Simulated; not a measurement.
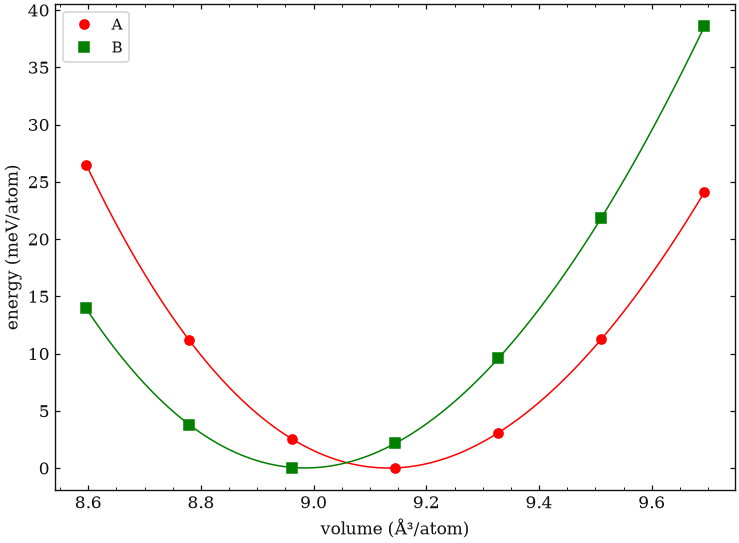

The figure compares two calculations of the energy against volume, each curve from its own zero. The first is for BN, space group R3m (No. 160).

The cell holds 2 atoms.

Computed with an electronic-structure code: plane-wave DFT, no spin polarisation; energies at scaled volumes of the given cell, shape and fractions fixed, counted from the fit's minimum, third-order Birch-Murnaghan fit. Level: r2SCAN.

- k mesh: 12×12×12
- occupations: Fermi–Dirac
- smearing width: 0.05 eV
- potentials: built-in PAW
- wave cutoff: 500 eV
- density cutoff: 2000 eV

In the second, the level changes from r2SCAN to LDA. The second calculation uses wave cutoff 420.0 eV.

Q: Which of A and B is the second calculation, and what did the change do?

A: B. The equilibrium volume falls from 9.13 to 8.98 Å³/atom (−1.6 %) and the bulk modulus hardly changes (246 and 248 GPa).

For both, limits of the calculation: shape and atomic fractions are frozen while scaling, which makes layered, chain and framework solids too stiff.

V0 and the bulk modulus come from third-order Birch–Murnaghan fits.

Run times: 16 timed runs behind this (inputs of 2 atoms) took 2.3 to 34 s of wall time each (median 3.8 s), on 1 to 2 threads of Intel Xeon Platinum 8259CL (Skylake/Cascade Lake) or Intel Xeon at 2.3 GHz. The hosts were shared, and the program was a development build.
